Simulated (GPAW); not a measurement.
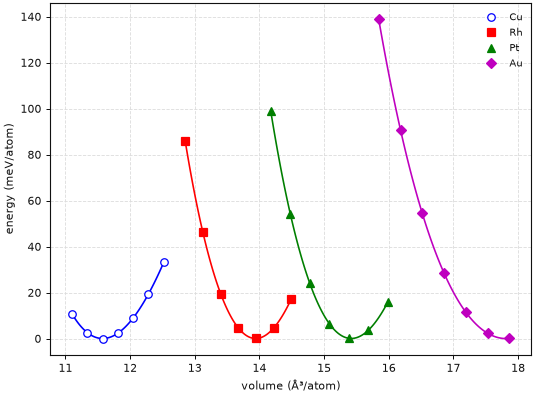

The picture above shows the energy against volume, with one curve for each element, for Au, Cu, Pt and Rh (all in space group Fm-3m (No. 225)).

Calculation (GPAW 26.7.0): PAW DFT in plane waves, on a grid or in atomic orbitals, no spin polarisation; energies at scaled volumes of the given cell, shape and fractions fixed, counted from the fit's minimum, third-order Birch-Murnaghan fit. Level: r2SCAN.

occupations Fermi–Dirac; smearing width 0.05 eV; potentials GPAW PAW data sets (gpaw data 1.2.1); wave cutoff 600 eV.

Settings that differ: Cu: k mesh 13×13×13; Rh: k mesh 12×12×12; Pt: k mesh 12×12×12; Au: k mesh 11×11×11.

Order the curves by fitted equilibrium volume, smallest first.

Cu 11.575, Rh 13.941, Pt 15.419, Au 17.816 Å³/atom.

Order the curves by fitted bulk modulus, smallest first.

Au 153.7, Cu 162.0, Pt 263.6, Rh 274.1 GPa.

Keep in mind: the fit and the printed pressures may not fully agree, or the minimum may lie near the end of the range; spin-orbit coupling left out, heavy elements (Pt, Au).

Timing: 4 timed runs behind this (r2SCAN equation of state) needed 91 s to 5.2 min of wall time each, on one thread of various AMD EPYC and Arm Neoverse processors. The hosts were shared with other jobs.
